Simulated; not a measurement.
Structure data:

```
Os
1.0
     2.73410   -0.01367   -0.01367
    -1.37889    2.37464   -0.00500
    -0.02160   -0.02160    4.31970
Os
2
Direct
  0.33333 0.66667 0.25000
  0.66667 0.33333 0.75000
```

Q: Summarise the structure in words.

A: The element is osmium. Strictly the space group is P-1 (No. 2, within 0.01 Å). It is a distorted form of a primitive hexagonal structure, space group P6_3/mmc (No. 194) within 0.25 Å: hexagonal close-packed (Mg type). The cell holds two atoms. The Os atoms are each bonded to twelve Os in an anticuboctahedral arrangement at 2.65 to 2.75 Å. The bonds build a three-dimensional framework.

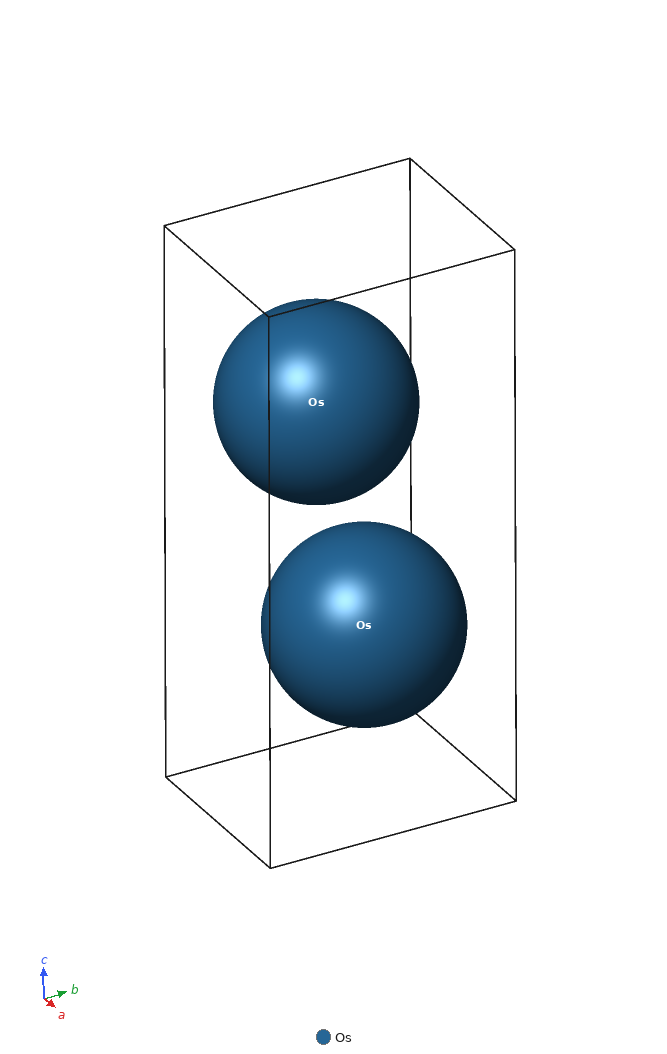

Structure drawing (spheres-only), viewed slightly off an axis. The unit cell is outlined; an atom on or near a face, edge or corner is repeated at each equivalent position.

The initial geometry was a structure as deposited in the Crystallography Open Database. The cell was then strained or its atoms displaced on purpose. It was set up as input for a calculation with the program.

The run behind this (2 atoms in its input) lasted 1.6 s of wall time on one thread of Arm Neoverse V2, with a peak memory of 0.19 GiB. The command was `dft run input.yaml --threads 1 --pin off --max-ram 3072MiB --backend cpu --events-out ev --progress --plain --runs-dir out`. The host was shared with other jobs. The program was a development build.
